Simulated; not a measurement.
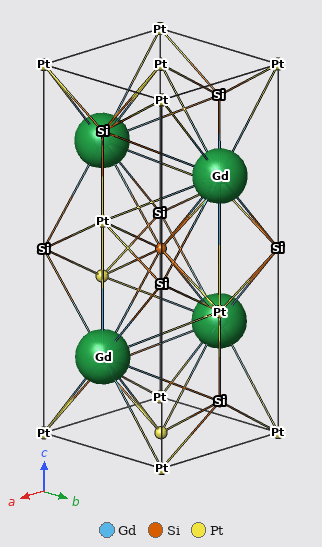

Figure. GdSi2Pt2. Isosurfaces of the spin density at +1 (green) and −1 e/Å³ (red), seen at an oblique angle. Sticks mark near contacts.

Space group P4/nmm; a structure from a database of computed crystals, not necessarily the ambient phase; spin-polarised.

These are results of an electronic-structure code, DFT PBE, scalar-relativistic, plane waves, PAW, not measurements.

Where is the spin, and how is it ordered?

Answer. The spin density sits on Gd: +7.0 μB (×2) in one cell of 10 atoms: parallel moments (a ferromagnetic arrangement) in this solution. The cell of the calculation (10 atoms) carries 14.1 μB of net spin moment. Only one sign reaches the isovalue.

The PBE cell relaxation behind this (10 atoms in its input) needed 2.5 min of wall time on 8 threads of Arm Neoverse V1, with a peak memory of 1.5 GiB. The host was shared, so the time is rough. The program was a development build.
